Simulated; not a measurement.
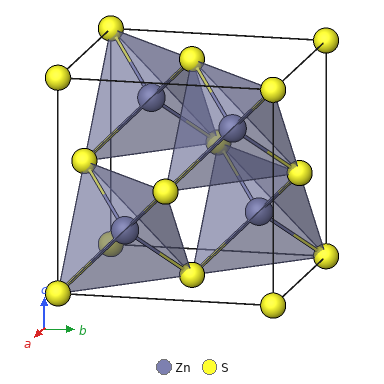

System: ZnS, space group F-43m (No. 216). The picture shows the conventional cell.

Structure:
```cif
data_structure
_symmetry_space_group_name_H-M 'P 1'
_symmetry_Int_Tables_number 1
_cell_length_a 3.8212
_cell_length_b 3.8212
_cell_length_c 3.8212
_cell_angle_alpha 60.000
_cell_angle_beta 60.000
_cell_angle_gamma 60.000
_cell_volume 39.45
loop_
_atom_site_label
_atom_site_type_symbol
_atom_site_fract_x
_atom_site_fract_y
_atom_site_fract_z
_atom_site_occupancy
Zn1 Zn 0.25000 0.25000 0.25000 1
S1 S 0.00000 0.00000 0.00000 1
```

Computed with an electronic-structure code: volume and cell lengths of one structure relaxed by several density functionals; plane waves with PAW datasets, Γ-centred k mesh. All runs: no spin polarisation.

```json
{"setting": "occupations", "value": "Gaussian"}
{"setting": "smearing width", "value": "0.02 eV"}
```

The space group named is that of the starting cell.

Predict the volume by functional. The cases: PBE; PBE+D3(BJ); PBEsol.

PBEsol gives 19.212 Å³/atom, PBE+D3(BJ) 19.419 Å³/atom and PBE 20.157 Å³/atom. The gap on the k mesh, in eV, is 2.016 for PBE, 2.178 for PBE+D3(BJ) and 2.085 for PBEsol.

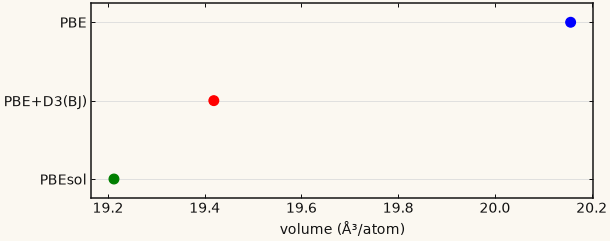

Wall-clock times with 2 atoms in the input, where recorded: PBE cell relaxation, 7 s on 2 threads of Arm Neoverse V1; PBE+D3(BJ) cell relaxation, 13 s on one thread of Intel Xeon Platinum 8488C (Sapphire Rapids); PBEsol cell relaxation, 14 s on one thread of Intel Xeon Platinum 8488C (Sapphire Rapids). Each time covers all that its run computed. The hosts were shared, so the times are rough. The program was a development build.
